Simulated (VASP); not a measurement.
## Hf: 7 runs along one coordinate

System: Hf (P6/mmm, 3 atoms in the cell).
Method: Kohn-Sham DFT of a periodic cell, PBEsol, VASP PAW PBE potentials, recommended, no spin polarisation (VASP 6.6.1).

The 7 runs differ only in the geometry, by an even scaling of the cell at fixed fractional positions. The structure derives from a Materials Project entry.

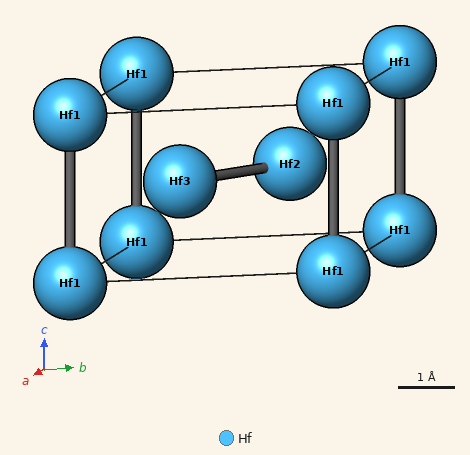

Figure 1. The structure of run 4 (ball-and-stick view of the cell of the calculation, seen slightly off an axis; atoms are numbered from 1 in the order of the input). An atom can appear more than once, as a periodic image.

## INCAR of run 4
```
  ALGO = Normal
  EDIFF = 1E-7
  ENCUT = 520
  GGA = PS
  ISIF = 2
  ISMEAR = -1
  LASPH = True
  LCHARG = False
  LREAL = False
  LWAVE = False
  NBANDS = 22
  NELM = 80
  PREC = Accurate
  SIGMA = 0.05
```

## KPOINTS of run 4
```
k-points
0
Gamma
  6 6 9
```

## POSCAR of run 4
```
Hf
1.0
    4.9623295440      0.0000000000      0.0000000000
   -2.4811647720      4.2975034470      0.0000000000
    0.0000000000      0.0000000000      3.0862322500
Hf
3
Direct
    0.0000000000      0.0000000000      0.0000000000
    0.3333333333      0.6666666667      0.5000000000
    0.6666666667      0.3333333333      0.5000000000
```

Command:
```bash
cat potpaw_PBE.64/Hf_pv/POTCAR > POTCAR
mpirun -np 1 vasp_std > vasp.out
```

Run 2 differs from it as follows:
```diff
-    4.9623295440      0.0000000000      0.0000000000
-   -2.4811647720      4.2975034470      0.0000000000
-    0.0000000000      0.0000000000      3.0862322500
+    4.8952628153      0.0000000000      0.0000000000
+   -2.4476314076      4.2394219562      0.0000000000
+    0.0000000000      0.0000000000      3.0445212957
```

## Results, with one run withheld

```tsv
run	volume per atom (Å³)	free energy per atom, from the lowest run given (meV)	pressure (GPa)
1	20.622	8.78	4.17
2	21.061	?	?
3	21.500	0.00	−0.86
4	21.939	5.34	−3.06
5	22.377	16.43	−5.06
6	22.816	32.77	−6.89
7	23.255	53.90	−8.56
```

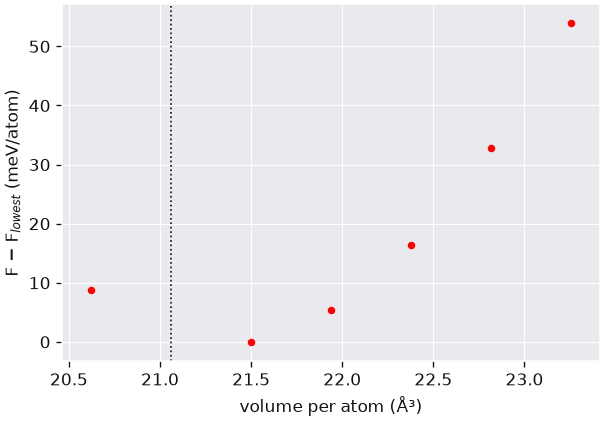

Figure 2. Free energy per atom of the runs given; the dotted line marks run 2.

What should run 2 give?

A cubic polynomial in V^(−2/3) (the Birch–Murnaghan form), fitted to the 6 runs given, misses them by at most 0.01 meV per atom. With x = V^(−2/3) − 0.12715 Å⁻², it reads F = 7.7691 − 5826.8 x + 1.042e+06 x² − 2.1376e+06 x³ (meV per atom). At run 2 it gives 0.93 meV per atom, and the run itself gives 0.95. The slope of the fit gives a pressure −dF/dV of 1.56 GPa there, and the run prints 1.54 GPa. The fit has its minimum at 21.342 Å³ per atom, where V d²F/dV² gives 115 GPa. Cell shape and fractional positions are held, so this is the stiffness under even scaling; the relaxed bulk modulus wasn't computed.

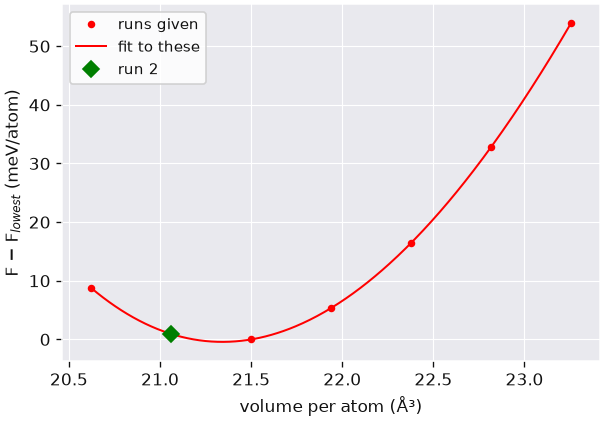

Figure 3. The fit and the withheld run.

## OSZICAR and lines of OUTCAR (run 2)
```
N       E                     dE             d eps       ncg     rms          rms(c)
DAV:   1     0.991082455211E+02    0.99108E+02   -0.16621E+04  1548   0.131E+03
DAV:   2    -0.267070081510E+02   -0.12582E+03   -0.11916E+03  1784   0.303E+02
DAV:   3    -0.324625877001E+02   -0.57556E+01   -0.54029E+01  2064   0.397E+01
DAV:   4    -0.325561834032E+02   -0.93596E-01   -0.93397E-01  1822   0.514E+00
DAV:   5    -0.325578114369E+02   -0.16280E-02   -0.16277E-02  2008   0.602E-01    0.823E+01
DAV:   6    -0.317149625750E+02    0.84285E+00   -0.73764E-01  1678   0.552E+00    0.483E+01
DAV:   7    -0.314268071037E+02    0.28816E+00   -0.12661E+00  1690   0.655E+00    0.258E+00
DAV:   8    -0.314163807408E+02    0.10426E-01   -0.85682E-02  1970   0.170E+00    0.198E+00
DAV:   9    -0.314119020270E+02    0.44787E-02   -0.21304E-02  1934   0.108E+00    0.638E-01
DAV:  10    -0.314119460671E+02   -0.44040E-04   -0.23736E-03  1892   0.306E-01    0.140E-01
DAV:  11    -0.314119347512E+02    0.11316E-04   -0.76447E-05  1970   0.643E-02    0.444E-02
DAV:  12    -0.314119356118E+02   -0.86063E-06   -0.11367E-05  2010   0.218E-02    0.300E-02
DAV:  13    -0.314119350171E+02    0.59470E-06   -0.13673E-06  1826   0.994E-03    0.102E-02
DAV:  14    -0.314119347346E+02    0.28254E-06   -0.30075E-07  1614   0.375E-03    0.386E-03
DAV:  15    -0.314119347901E+02   -0.55537E-07   -0.14518E-08  1070   0.112E-03
   1 F= -.31411935E+02 E0= -.31399856E+02  d E =-.241575E-01
[... from OUTCAR:]
  free energy    TOTEN  =       -31.41193479 eV
  energy without entropy =      -31.38777731  energy(sigma->0) =      -31.39985605
 E-fermi :   4.9780     XC(G=0): -11.6690     alpha+bet :-12.6697
  free  energy   TOTEN  =       -31.4119347901 eV
  energy  without entropy=      -31.3877773099  energy(sigma->0) =      -31.39985605
```

Notes: Spin–orbit coupling is left out, which matters for Hf.

Wall times with 3 atoms in the input: PBEsol equation of state (6 runs), 37 to 50 s each; PBEsol single point, 53 s. They ran on one MPI rank of Intel Xeon Platinum 8488C (Sapphire Rapids). This isn't a like-for-like benchmark. The hosts were shared, so the times are rough.
